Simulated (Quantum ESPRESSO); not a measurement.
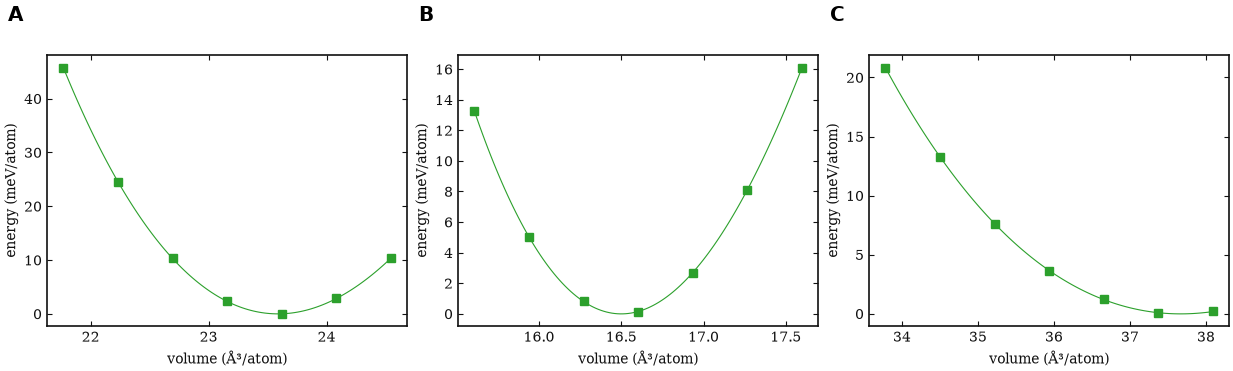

Each panel shows the energy against volume for one of these solids: Al, Fm-3m (No. 225); HfS₂, P-3m1 (No. 164); KBr, Fm-3m (No. 225).

Computed with Quantum ESPRESSO 7.5: plane-wave DFT, no spin polarisation; energies at scaled volumes of the given cell, shape and fractions fixed, counted from the fit's minimum, third-order Birch-Murnaghan fit. Level: PBE.

> Match the panels to the solids.

A is HfS₂ (energy from 0.01 meV/atom to 45.79 meV/atom, V0 23.59 Å³/atom, B0 91.3 GPa); B is Al (energy from 0.15 meV/atom to 16.09 meV/atom, V0 16.5 Å³/atom, B0 79.4 GPa); C is KBr (energy from 0.10 meV/atom to 20.82 meV/atom, V0 37.67 Å³/atom, B0 13.5 GPa).

For HfS₂, limits of the calculation: shape and atomic fractions are frozen while scaling, which makes layered, chain and framework solids too stiff.

Time and hardware: 3 timed runs behind this (PBE equation of state) took 31 s to 8.3 min of wall time each, on one thread of various Arm Neoverse and Intel Xeon processors. Launch command: `OMP_NUM_THREADS=1 pw.x -in pw.in > pw.out`. The hosts were shared, so the times are rough.
